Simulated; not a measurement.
**GdSF: band-structure calculation (part 1 of 2)**

System: GdSF (6 atoms in the cell).
Method: DFT PBE, spin-orbit coupling, plane waves, PAW.

The structure derives from an entry of the Crystallography Open Database. Figures and captions count atoms from 1; the log counts them from 0 in places.

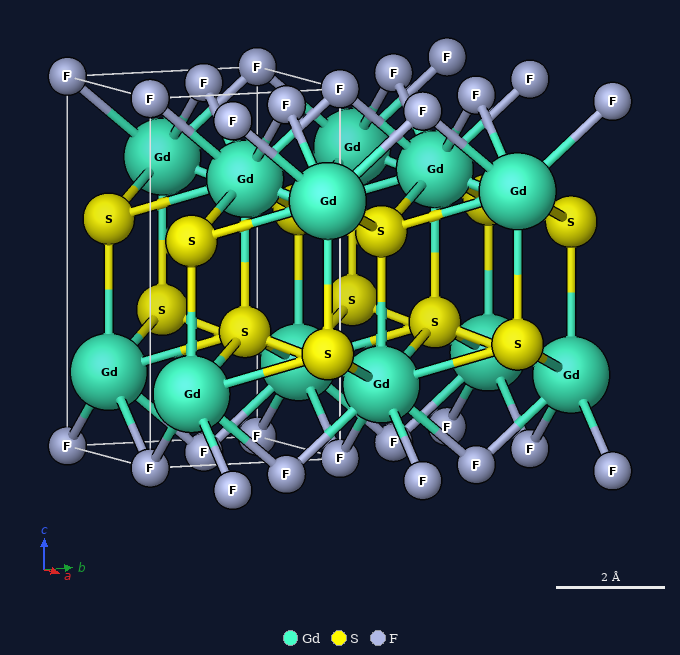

Fig. 1: The structure (ball-and-stick view of the cell of the calculation, repeated 2 × 2 × 1, seen slightly off an axis).

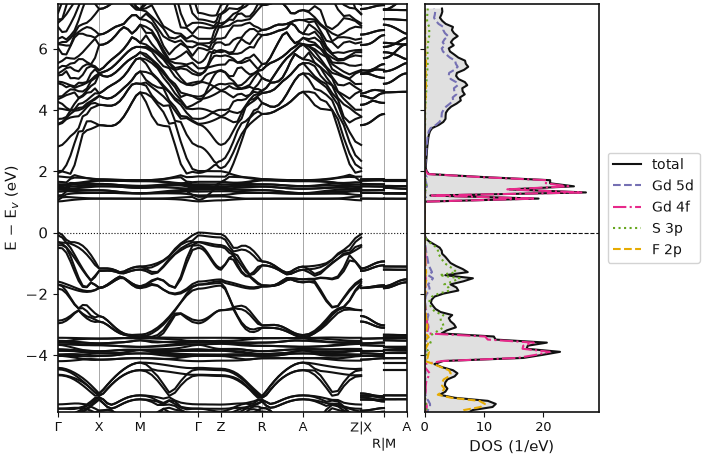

Fig. 2: Band structure along Γ–X–M–Γ–Z–R–A–Z|X–R|M–A and density of states (projected on Löwdin-orthogonalised atomic shells), with energies from the valence-band top. There is a gap of 1.02 eV on this path, direct, at Γ.

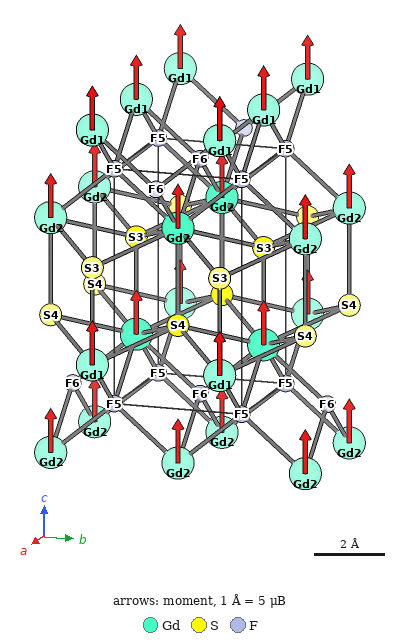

Fig. 3: Magnetic moments of the sites as red arrows (ball-and-stick view of the cell of the calculation, seen slightly off an axis; neighbours outside the cell are drawn fainter; atoms are numbered from 1 in the order of the input); small moments hardly show. Site moments: Gd1, Gd2 (6.60 μB); F5, F6 (0.08 μB). They are counted near the atoms and needn't add up to the moment of the cell.

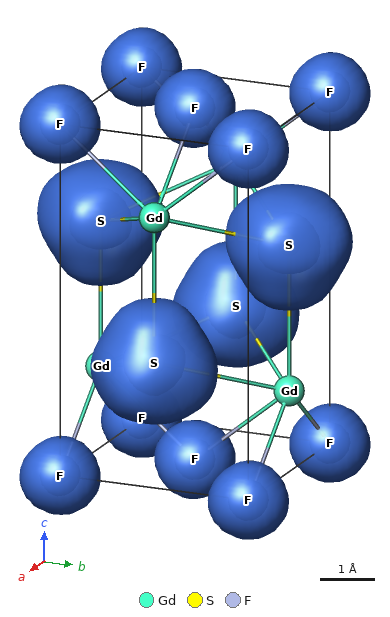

Fig. 4: Isosurface of the electron localisation function at 0.75 (blue), seen at an oblique angle. Core shells and regions of very low density are left out. Sticks mark near contacts. The outline is the calculation cell. Profiles from the grid: Gd–F (2.50 Å): the ELF is about 0.10 at the midpoint (ionic bonding with no shared pair). Gd–S (2.86 Å): the ELF peaks at about 0.90 in the valence shell of S, 0.9 Å from its nucleus, and drops to about 0.15 between the two atoms. Core electrons are frozen (PAW), so the fields are smoothed inside the atomic spheres.

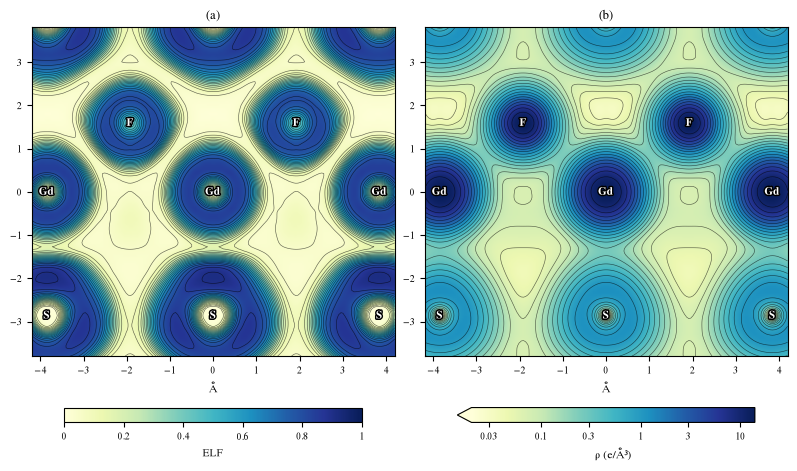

Fig. 5: (a) ELF; (b) valence electron density on the (100) plane of the calculation cell. Atoms in the plane: Gd, S and F. Gd–F (2.50 Å): ρ is about 0.26 e/Å³ halfway; the ELF is about 0.10 at the midpoint, as expected for ionic bonding with no shared pair. Gd–S (2.86 Å): the density is about 0.26 e/Å³ at the midpoint; the ELF peaks at about 0.90 in the valence shell of S, 0.9 Å from its nucleus, and drops to about 0.15 between the two atoms. Away from the nuclei the density in this plane falls to 0.03 e/Å³ at its lowest. The strong features right at Gd lie inside the PAW spheres (semicore, d or f shells) and say nothing about bonding.

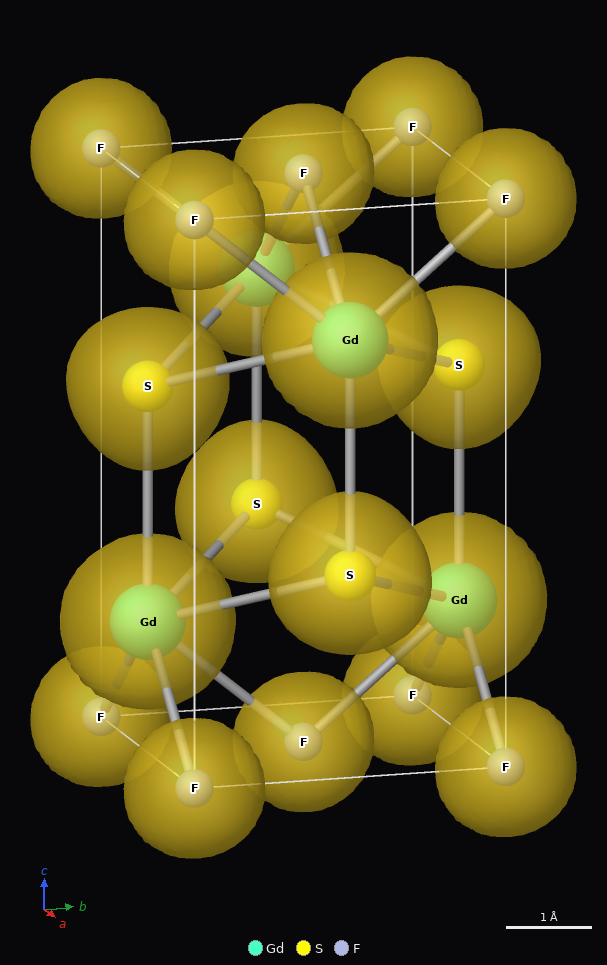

Fig. 6: Isosurface of the valence charge density (pseudo) at 0.6 e/Å³ (yellow), seen slightly off an axis. Sticks mark near contacts. The outline is the calculation cell. At this value the density breaks into separate islands; it holds about 75 % of the electrons treated as valence (semicore included). It is pinched off along the Gd–F (2.50 Å) and Gd–S (2.86 Å) contacts. On the grid the lowest density along these lines, outside the cores, is 0.24 e/Å³ (Gd–F, 2.50 Å) and 0.26 e/Å³ (Gd–S, 2.86 Å).

These pictures come from the run below.

The input
```yaml
crystal:
  lattice:
    - [3.8486270008, 0.0, 0.0]
    - [0.0, 3.8486270008, 0.0]
    - [0.0, 0.0, 6.9152818384]
  atoms:
    - { symbol: Gd, position: [0.5, 0.0, 0.2303749499], spin: 7.27, spin_axis: [0.0, 0.0, 1.0] }
    - { symbol: Gd, position: [0.0, 0.5, 0.7696250501], spin: 7.27, spin_axis: [0.0, 0.0, 1.0] }
    - { symbol: S, position: [0.5, 0.0, 0.6443488162] }
    - { symbol: S, position: [0.0, 0.5, 0.3556511838] }
    - { symbol: F, position: [0.0, 0.0, 0.0] }
    - { symbol: F, position: [0.5, 0.5, 0.0] }
basis:
  ecutwfc: 420
  ecutrho_ratio: 4
kpoints:
  mp_grid: { grid: [6, 6, 4] }
  band_path:
    path:
      - [[0.0, 0.0, 0.0], [0.0, 0.5, 0.0], [0.5, 0.5, 0.0], [0.0, 0.0, 0.0], [0.0, 0.0, 0.5], [0.0, 0.5, 0.5], [0.5, 0.5, 0.5], [0.0, 0.0, 0.5]]
      - [[0.0, 0.5, 0.0], [0.0, 0.5, 0.5]]
      - [[0.5, 0.5, 0.0], [0.5, 0.5, 0.5]]
    npoints: 10
hamiltonian:
  xc: pbe
scf:
  occupations: { method: gaussian, width: 0.05 }
  lower_state_search: "off"
  n_extra_bands: 54
output:
  forces: true
  stress: true
  eigenvalues: true
  populations: true
  hubbard: { sites: [{ species: Gd, l: f }] }
  dos: { projected: true, de: 0.02, nscf_kmesh: { grid: [9, 9, 6] } }
  bader: false
  write_density: true
  write_potential: true
  elf: true
  volumetric_format: npy
magnetization:
  noncollinear: true
  spin_orbit: true
checkpoint:
  read: start.run
  write: ck
  compress: false
  write_wavefunctions: false
  write_every: 100000
```

Launched with:
```bash
dft run input.yaml --threads 4 --pin off --max-ram 8192MiB --backend cpu --events-out ev --progress --plain --runs-dir out
```

Log
```
Warning: output.stress: scf.convergence.dr2_threshold = 1e-7 eV (the SCF's general default) is looser than the 6e-10 eV advised for a printed stress (1e-10 eV for each atom of the cell: 6). What an SCF threshold leaves in a stress goes as its square root, and in the free energy as the threshold itself, and one threshold admits the most on a small cell: of the crystals measured, under no hybrid functional and no lock of the moments, on runs that ended without the residual-converged pass, on stresses that held no estimate of that error, the worst erred by over 100 MPa in a component at 1e-7 eV an atom and by under 5 at 1e-10. Set scf.convergence.dr2_threshold to 6e-10 eV or tighter. The threshold is an SCF's pass mark: one that does not reach it within its budget of iterations ends unconverged, or closes short of it on a stop that the run arms, and scf.convergence.dr2_threshold's page says what that costs each kind of run
Gd: projections on atomic orbitals take those of the free atom [Kr 4d10] 4f7 5s2 5p6 5d1 6s2, of charge +0.00 (hamiltonian.pseudopotentials.projection_atoms); the dataset's partial waves leave at most 3.2e-4 of an orbital's norm unspanned inside its sphere
scf.n_extra_bands = 54 over 62 filled bands (N_el = 62.0): the run solves 116 bands
Engine: dft, aarch64-unknown-linux-gnu
Pseudopotentials: kind: paw_fr
Pseudopotential: Gd, paw_fr, valence charge 18, recommended cutoff 420 eV (normal), Gd.paw#standard-fr
Pseudopotential: S, paw_fr, valence charge 6, recommended cutoff 420 eV (normal), S.paw#standard-fr
Pseudopotential: F, paw_fr, valence charge 7, recommended cutoff 420 eV (normal), F.paw#standard-fr
Functional definition: PBE
  parameter kappa = 0.804
  parameter beta = 0.06672455060314922
  exchange = pbe_x(kappa = kappa, mu = beta*pi^2/3)
  correlation = pbe_c(beta = beta)
Crystal: 6 atoms, lattice volume = 102.429 Å³
Basis set: ecut = 420 eV, 2039 PW (Γ), exchange–correlation on 54×54×96 points (8 copies of the dense FFT grid, shifted against one another)
Bands: 116, of which v1, the nominal top of the filled ones, is band 62 counted from 1 (61 counted from 0)
Symmetry: 8 space group operations + 8 with time reversal
Magnetic group: BNS 129.417 (UNI 1077), of the structure as read, at distance tolerance 4.7e-5 Å
k-points: 30 of 144 (time reversal used)
Projection manifold: j_resolved (fully-relativistic pseudo-atomic orbitals)
Non-local potential: Gd, projectors of the file, l = 0: 3, l = 1: 4, l = 2: 4, l = 3: 6
Non-local potential: S, projectors of the file, l = 0: 2, l = 1: 4, l = 2: 4
Non-local potential: F, projectors of the file, l = 0: 2, l = 1: 4, l = 2: 2
PAW form: soft (Blöchl's): semilocal exchange-correlation on the pseudo side does not see the compensation charge
PAW one-centre angular grid: Gd, 590 points (default); XC on 64 Gauss nodes
PAW one-centre angular grid: S, 110 points (default); XC on 64 Gauss nodes
PAW one-centre angular grid: F, 110 points (default); XC on 64 Gauss nodes
Initial density: read from a saved state, or passed on in memory by an earlier SCF of this step, an earlier step, the calling program or the single point that the run made first
Starting moments: Σ|m| = 14.54 μB on 2 of 6 sites; this step starts from the density that it was given
Initial wavefunctions: pseudopotential atomic-orbital guess
Functional: x = pbe(κ = 0.804, μ = 0.2195149727645171), c = pbe(β = 0.06672455060314922)
iter 1 solved again at ethr=1.31e-8 eV; its pass at ethr=3.10e-3 eV (dr2=8.11e-6 eV) is discarded
```

The run behind this (6 atoms in its input, 2 SCF iterations) took 3.7 min (wall time) on 4 threads of Arm Neoverse V1, with a peak memory of 1.8 GiB. The host was shared with other jobs. The program was a development build.
